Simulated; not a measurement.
**Geometry relaxation of NaFeAs (part 1 of 2)**

The run: geometry relaxation of NaFeAs (P4/nmm, 6 atoms in the cell). Method and program: DFT PBEsol, scalar-relativistic, plane waves, PAW, no spin polarisation.

The structure derives from a Materials Project entry. Figures and captions count atoms from 1; the log counts them from 0 in places.

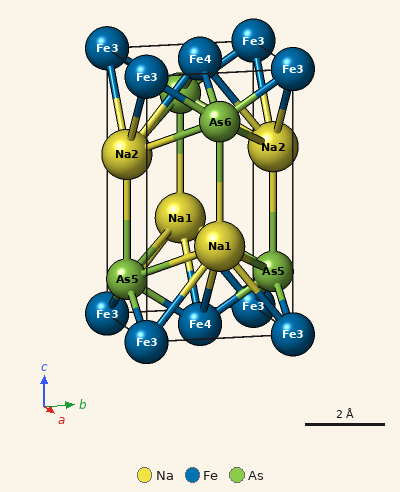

*The structure as given in the input (ball-and-stick view of the cell of the calculation, seen slightly off an axis; atoms are numbered from 1 in the order of the input).*

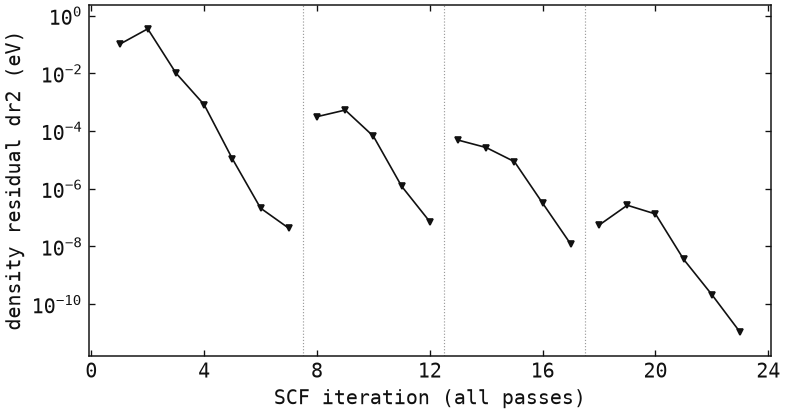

*Convergence of the self-consistent field: density residual dr2 against the SCF iteration. The dotted lines part the SCF passes of the relaxation: geometry steps, rejected trials and re-solves on a re-selected basis.*

The passes take 7, 5, 5 and 6 iterations.

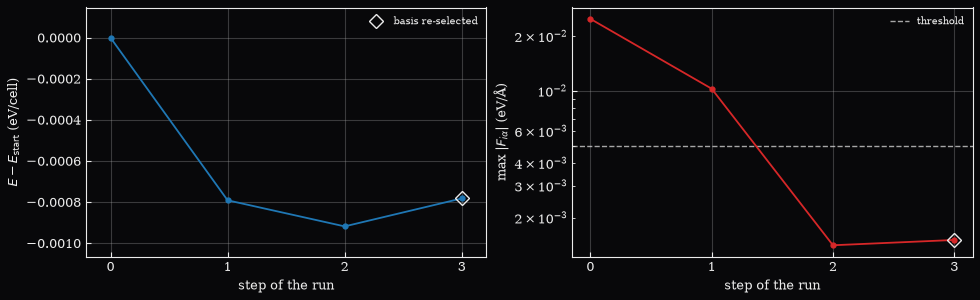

*Progress of the relaxation, step by step (the first geometry is step 0 here and step 1 in the log).*

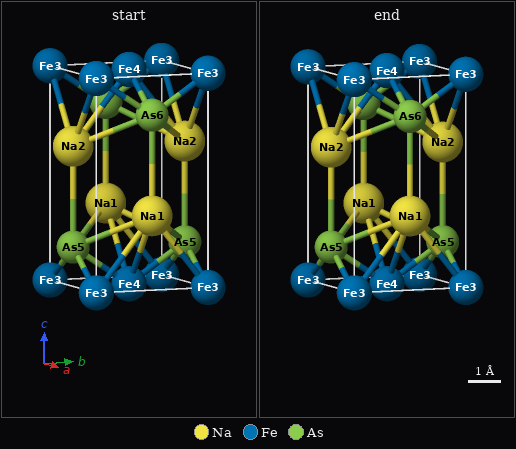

*Before (left) and after (right) the relaxation, at one scale (ball-and-stick view of the cell of the calculation, seen slightly off an axis).*

The energy falls by 0.9 meV per cell of the calculation in 2 geometry steps. Largest force component: 0.025 eV/Å at the start, 0.0015 eV/Å at the end. Pressure: −0.20 GPa at the start and 0.01 GPa at the end. The largest moves relative to the cell, 0.009 Å, are those of As5 and As6. By element the largest moves are As 0.009 Å, Na 0.008 Å. Fe stays in place. The drawn cell changes as follows: a = b 3.864 → 3.860 Å (−0.1 %), c 6.897 → 6.862 Å (−0.5 %); the volume changes by −0.7 %. Among the contacts that change: Na1–As6 3.241 → 3.207 Å, Na1–As5 2.954 → 2.949 Å, Na1–Fe3 3.073 → 3.069 Å. The space group stays P4/nmm (No. 129). A last SCF at the same geometry on a re-selected plane-wave basis shifts the energy by +0.1 meV per cell of the calculation. (Atoms are counted from 1 in the order of the input.)

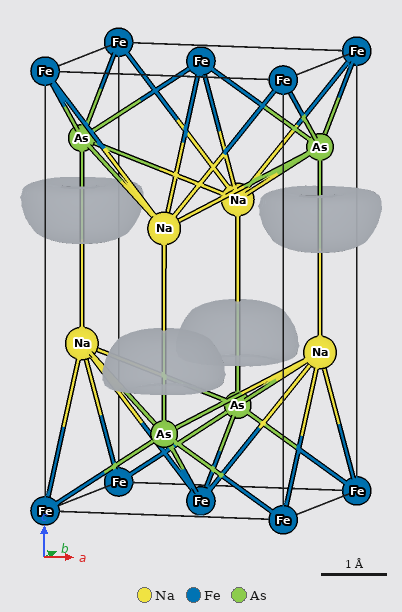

*Isosurface of the ELF at 0.7 (grey), seen slightly off an axis. Core shells and regions of very low density are left out. Sticks mark near contacts. The outline is the cell set on symmetry axes.*

Along the contacts the grid gives the following. Fe–As (2.31 Å): the ELF is about 0.45 at the midpoint. Na–As (2.95 Å): the ELF is about 0.40 at the midpoint; a polar contact without a shared pair, in a metal. The fields are those of the smooth PAW valence density.

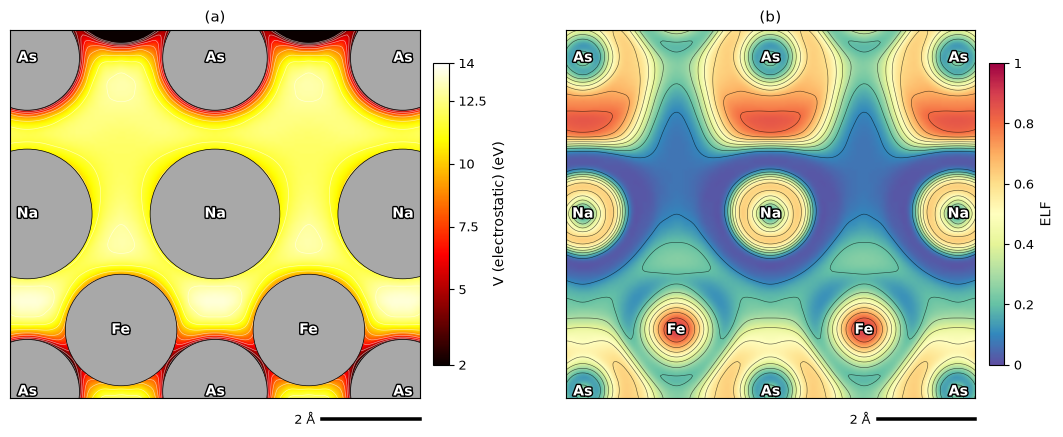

*(a) electrostatic potential energy of an electron; (b) ELF on the (010) plane of the conventional cell. Grey discs, where drawn, cover atomic cores.*

The section cuts through Na, Fe and As sites. Fe–As (2.31 Å): the ELF is about 0.45 at the midpoint. Na–Fe (3.07 Å): the ELF is about 0.15 at the midpoint; no shared electron pair. Na–As (3.21 Å): the ELF is about 0.75 at the midpoint (a polar contact without a shared pair, in a metal). The strong features right at Na and Fe lie inside the PAW spheres (semicore, d or f shells) and say nothing about bonding. Outside the cores the potential energy rises away from the atoms and is highest about 1.8 Å from the nearest atoms; outside the discs it spans about 11 eV, and its zero is arbitrary.

The input that produced these results follows, with the program's output.

The input
```yaml
crystal:
  lattice:
    - [3.8637932962, 0.0, 0.0]
    - [0.0, 3.8637932962, 0.0]
    - [0.0, 0.0, 6.8971806704]
  atoms:
    - { symbol: Na, position: [0.0, 0.5, 0.3465438974] }
    - { symbol: Na, position: [0.5, 0.0, 0.6534561026] }
    - { symbol: Fe, position: [0.0, 0.0, 0.0] }
    - { symbol: Fe, position: [0.5, 0.5, 0.0] }
    - { symbol: As, position: [0.5, 0.0, 0.1835508461] }
    - { symbol: As, position: [0.0, 0.5, 0.8164491539] }
basis:
  ecutwfc: 420
kpoints:
  mp_grid: { grid: [10, 10, 6] }
hamiltonian:
  xc: pbesol
scf:
  occupations: { method: gaussian, width: 0.1 }
output:
  forces: true
  stress: true
  eigenvalues: true
  write_density: true
  write_potential: true
  elf: true
  volumetric_format: npy
relax:
  adjacent_minimum: "off"
  f_tol: 0.005
  max_steps: 80
  cell: { stress_tol: 0.05 }
```

Run as:
```bash
dft run input.yaml --threads 2 --pin off --max-ram 5120MiB --backend cpu --events-out ev --progress --plain --runs-dir out
```

The program's output
```
Engine: dft, x86_64-unknown-linux-gnu
Pseudopotentials: kind: paw
Pseudopotential: Na, paw, valence charge 9, recommended cutoff 420 eV (normal), Na.paw
Pseudopotential: Fe, paw, valence charge 16, recommended cutoff 420 eV (normal), Fe.paw
Pseudopotential: As, paw, valence charge 15, recommended cutoff 420 eV (normal), As.paw
Functional definition: PBEsol
  exchange = pbesol_x
  correlation = pbesol_c
Crystal: 6 atoms, lattice volume = 102.967 Å³
Basis set: ecut = 420 eV, 2039 PW (Γ), exchange–correlation on 54×54×96 points (8 copies of the dense FFT grid, shifted against one another)
Bands: 48, of which v1, the nominal top of the filled ones, is band 40 counted from 1 (39 counted from 0)
Symmetry: 16 space group operations
Space group: P4/nmm (ITA 129), of the structure as read, at distance tolerance 4.7e-5 Å
k-points: 84 of 600
Non-local potential: Na, projectors of the file, l = 0: 3, l = 1: 2, l = 2: 1
Non-local potential: Fe, projectors of the file, l = 0: 3, l = 1: 2, l = 2: 3, l = 3: 1
Non-local potential: As, projectors of the file, l = 0: 2, l = 1: 2, l = 2: 3, l = 3: 1
PAW form: soft (Blöchl's): semilocal exchange-correlation on the pseudo side does not see the compensation charge
PAW frozen core: Na, regenerated for the run's functional, and the local potential with it (the file was generated under x = pbe(κ = 0.804, μ = 0.2195149727645171), c = pbe(β = 0.06672455060314922))
PAW frozen core: Fe, regenerated for the run's functional, and the local potential with it (the file was generated under x = pbe(κ = 0.804, μ = 0.2195149727645171), c = pbe(β = 0.06672455060314922))
PAW frozen core: As, regenerated for the run's functional, and the local potential with it (the file was generated under x = pbe(κ = 0.804, μ = 0.2195149727645171), c = pbe(β = 0.06672455060314922))
PAW one-centre angular grid: Na, 110 points (default); XC on 64 Gauss nodes
PAW one-centre angular grid: Fe, 590 points (default); XC on 64 Gauss nodes
PAW one-centre angular grid: As, 590 points (default); XC on 64 Gauss nodes
Initial density: superposition of atomic densities (neutral atoms: chi_scale 0, normalization atom), corrected by the library's trained network
Initial wavefunctions: pseudopotential atomic-orbital guess
Functional: x = pbesol(κ = 0.804, μ = 0.12345679012345678), c = pbesol(β = 0.046)
SCF iter   1: F=—  HF=-21477.319750 eV  |F-HF|=—  |Δ(HF+E_count)|=         —  Δρ=1.20e-2  dr2=1.01e-1  ethr=1.77e-3  ⟨swp⟩=6.0  Hψ=13925  notcnv=0
preconditioner: auto → LDOS  [metal: Δε(μ)=0.001 eV  Ē_g=12.690 eV  σ=0.100 eV  W_gap=0.01  n_scr=36 (ndim 8)  ℏωp=23.1 eV  f_vac=0.119  D(μ)=3.20/eV (n_scr^D=20)  β→1.0]
SCF iter   2: F=—  HF=-21477.354223 eV  |F-HF|=—  |Δ(HF+E_count)|=   3.45e-2  Δρ=2.14e-2  dr2=3.48e-1  ethr=1.26e-4  ⟨swp⟩=2.0  Hψ=8518  notcnv=0  defer=218
SCF iter   3: F=—  HF=-21477.305645 eV  |F-HF|=—  |Δ(HF+E_count)|=   4.86e-2  Δρ=3.04e-3  dr2=1.02e-2  ethr=1.26e-4  ⟨swp⟩=2.0  Hψ=7624  notcnv=0  defer=218
SCF iter   4: F=—  HF=-21477.304668 eV  |F-HF|=—  |Δ(HF+E_count)|=   9.77e-4  Δρ=1.04e-3  dr2=8.17e-4  ethr=1.28e-5  ⟨swp⟩=1.2  Hψ=4065  notcnv=0  defer=210
SCF iter   5: F=—  HF=-21477.304545 eV  |F-HF|=—  |Δ(HF+E_count)|=   1.23e-4  Δρ=9.88e-5  dr2=1.09e-5  ethr=1.02e-6  ⟨swp⟩=2.0  Hψ=4778  notcnv=0  defer=210
SCF iter   6: F=—  HF=-21477.304594 eV  |F-HF|=—  |Δ(HF+E_count)|=   4.91e-5  Δρ=2.33e-5  dr2=2.12e-7  ethr=1.36e-8  ⟨swp⟩=2.2  Hψ=4865  notcnv=0  defer=202
SCF iter   7: F=-21477.304594 eV  HF=-21477.304594 eV  |F-HF|=3.63e-8  |Δ(HF+E_count)|=   3.93e-8  Δρ=8.71e-6  dr2=4.27e-8  ethr=1.25e-10  ⟨swp⟩=11.5  Hψ=27019  notcnv=0
SCF 1 converged in 7 iterations: F = -21477.304594 eV  dr2 = 4.27e-8
  greatest PAW one-centre occupation: 1.001 electrons in one spin orbital (limit 2), on the Fe atom at site 3 (counted from 0), in its partial waves of l = 1
relax step   1: F+E_penalty+E_count = -21477.30459403 eV  Δ(F+E_penalty+E_count) = +0.000e0 eV  max|allowed force component| = 2.495e-2 eV/Å  Δτ_max = 0.0000 Å  P = -0.204 GPa  Ω = 102.967 Å³  (7 SCF iters, dr2 threshold 1.00e-7 eV, accepted)
Crystal: 6 atoms, lattice volume = 102.457 Å³
Initial density: handed on by an earlier stage of this run
Initial wavefunctions: those handed on with the density
iter 1 solved again at ethr=3.74e-7 eV; its pass at ethr=3.10e-3 eV (dr2=2.99e-4 eV) is discarded
SCF iter   1: F=—  HF=-21477.305440 eV  |F-HF|=—  |Δ(HF+E_count)|=         —  Δρ=7.04e-4  dr2=3.14e-4  ethr=3.74e-7  ⟨swp⟩=2.1  Hψ=16693  notcnv=0
preconditioner: auto → LDOS  [metal: Δε(μ)=0.000 eV  Ē_g=12.719 eV  σ=0.100 eV  W_gap=0.00  n_scr=36 (ndim 8)  ℏωp=23.2 eV  f_vac=0.116  D(μ)=3.17/eV (n_scr^D=20)  β→1.0]
SCF iter   2: F=—  HF=-21477.305445 eV  |F-HF|=—  |Δ(HF+E_count)|=   5.30e-6  Δρ=8.31e-4  dr2=5.32e-4  ethr=3.74e-7  ⟨swp⟩=2.0  Hψ=7418  notcnv=0
SCF iter   3: F=—  HF=-21477.305356 eV  |F-HF|=—  |Δ(HF+E_count)|=   8.97e-5  Δρ=2.84e-4  dr2=6.59e-5  ethr=3.74e-7  ⟨swp⟩=2.0  Hψ=7233  notcnv=0
SCF iter   4: F=—  HF=-21477.305386 eV  |F-HF|=—  |Δ(HF+E_count)|=   2.99e-5  Δρ=4.31e-5  dr2=1.22e-6  ethr=8.24e-8  ⟨swp⟩=2.0  Hψ=4520  notcnv=0
SCF iter   5: F=-21477.305385 eV  HF=-21477.305385 eV  |F-HF|=4.51e-8  |Δ(HF+E_count)|=   1.86e-7  Δρ=1.07e-5  dr2=7.18e-8  ethr=1.76e-10  ⟨swp⟩=6.2  Hψ=28527  notcnv=0
SCF 2 converged in 5 iterations: F = -21477.305385 eV  dr2 = 7.18e-8
relax step   2: F+E_penalty+E_count = -21477.30538527 eV  Δ(F+E_penalty+E_count) = -7.912e-4 eV  max|allowed force component| = 1.028e-2 eV/Å  Δτ_max = 0.0065 Å  P = -0.030 GPa  Ω = 102.457 Å³  energy of the carried Pulay correction = +1.022e-4 eV  (5 SCF iters, dr2 threshold 1.41e-7 eV, accepted)
Crystal: 6 atoms, lattice volume = 102.252 Å³
Basis set: ecut = 420 eV, 2015 PW (Γ), exchange–correlation on 54×54×96 points (8 copies of the dense FFT grid, shifted against one another)
iter 1 solved again at ethr=5.71e-8 eV; its pass at ethr=3.10e-3 eV (dr2=4.57e-5 eV) is discarded
```

The PBEsol cell relaxation behind this (6 atoms in its input) took 2 min (wall time) on 2 threads of Intel Xeon at 2.5 GHz (Skylake/Cascade Lake), with a peak memory of 0.65 GiB. The host was shared with other jobs. The program was a development build.
